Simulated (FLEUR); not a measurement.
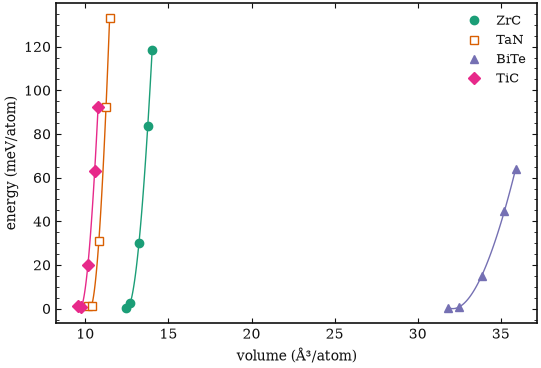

The plot gives the computed energy against volume, with one curve for each compound, for BiTe, TaN, TiC and ZrC (all in space group Fm-3m (No. 225)).

Computed with FLEUR MaX-R8.1 (later development tree): all-electron LAPW DFT, no spin polarisation; energies at scaled volumes of the given cell, shape and fractions fixed, counted from the fit's minimum, third-order Birch-Murnaghan fit. Level: LDA.

occupations Fermi–Dirac; smearing width 0.05 eV; potentials all electron.

Settings that differ: ZrC: k mesh 10×10×10; TaN: k mesh 10×10×10; BiTe: k mesh 7×7×7; TiC: k mesh 11×11×11.

### Order the curves by fitted equilibrium volume, smallest first.

TiC 9.668, TaN 10.267, ZrC 12.496, BiTe 32.111 Å³/atom.

### Order the curves by fitted bulk modulus, smallest first.

BiTe 56.6, ZrC 248.1, TiC 282.9, TaN 373.6 GPa.

Keep in mind: spin-orbit coupling left out, heavy elements (BiTe).
